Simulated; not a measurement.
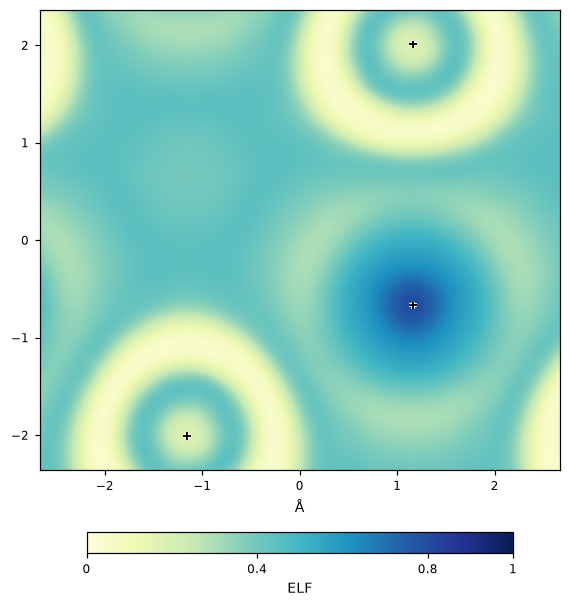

The ELF on a plane through atoms (crosses mark nuclei in the plane).

These are results of DFT PBE, scalar-relativistic, plane waves, PAW, not measurements.

Candidates:
A. Mg3Au, a = 4.64 Å, b = 4.64 Å, c = 9.48 Å, α = 90.00°, β = 90.00°, γ = 120.00°. Space group P6₃/mmc.
B. WN2, a = 3.02 Å, b = 3.02 Å, c = 17.15 Å, α = 90.00°, β = 90.00°, γ = 120.00°. Space group R-3m.
C. Hf2Si, a = 6.58 Å, b = 6.58 Å, c = 5.19 Å, α = 90.00°, β = 90.00°, γ = 90.00°. Space group I4/mcm; a cell that goes back to a database of computed crystals (as listed there, or changed since), not necessarily the ambient phase.

Question: Which system is this?

Answer: Candidate A: Mg3Au on the (001) plane of the conventional cell, which holds Mg and Au. Mg–Au (2.68 Å): the ELF is about 0.40 at the midpoint.

Cost: 3 timed runs behind this (PBE cell relaxation; inputs of 3 to 8 atoms) needed 13 to 61 s of wall time each, on 4 threads of Arm Neoverse V1 or Arm Neoverse V2. The hosts were shared with other jobs. The program was a development build.
